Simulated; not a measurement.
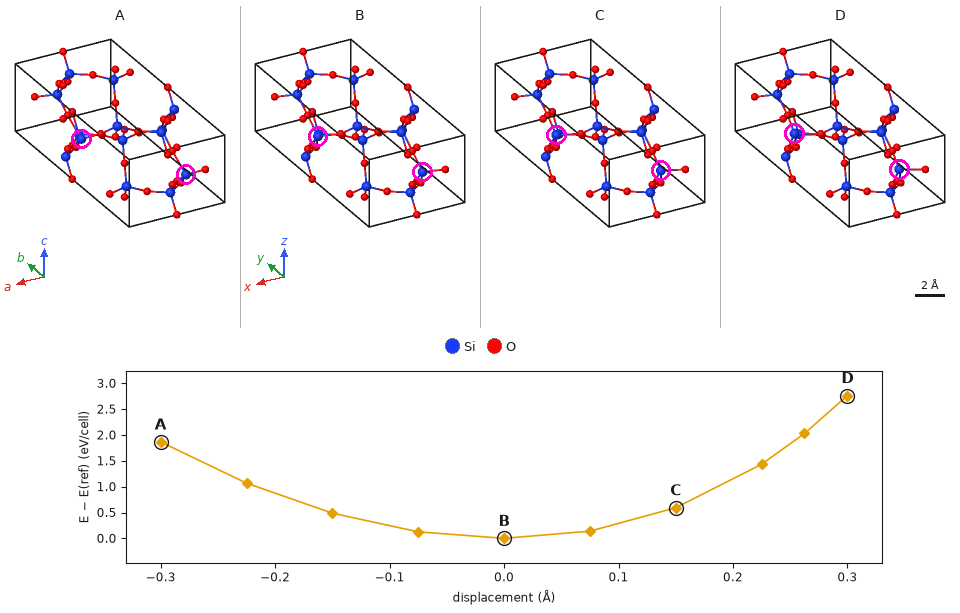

Energy scan for a crystal of SiO₂ (Cmcm), in which a Si atom (one in each cell of 18 atoms) is moved along Cartesian [1 1 1], all else fixed. The lettered frames are marked on the plot. Style: ball-and-stick. Shown: the conventional cell (2 times the calculation's cell), from a free direction. The ringed atoms are those of the scanned coordinate.  Lengths and directions refer to the drawn axes.

These are results of DFT PBEsol, scalar-relativistic, plane waves, PAW, not measurements. Settings: plane-wave cutoff 420 eV; k-point mesh 4 × 4 × 4; occupations gaussian; smearing width 0.05 eV; no spin polarisation. Energies (free energies at the smearing named) are counted from the relaxed crystal.

Read off the main features of the energy profile.

The lowest computed point lies at the displacement 0.00 Å (0.00 eV/cell). A fit over the points gives a curvature at zero of about 48 eV/Å². The well is lopsided: at ±0.3000 Å the energy is 1.5 times higher on the positive side. At the highest point the shortest interatomic distance is 1.35 Å, against 1.61 Å in the reference. The distortion takes the space group from Cmcm to P1.

Run times: 10 of the runs behind this (PBEsol single point; inputs of 18 atoms) took 7 to 24 s of wall time each (median 15 s), on 4 threads of Arm Neoverse V2. Launch command: `dft run input.yaml --threads 4 --pin off --max-ram 9216MiB --backend cpu --events-out ev --progress --plain --runs-dir out`. The hosts were shared, so the times are rough. The program was a development build.
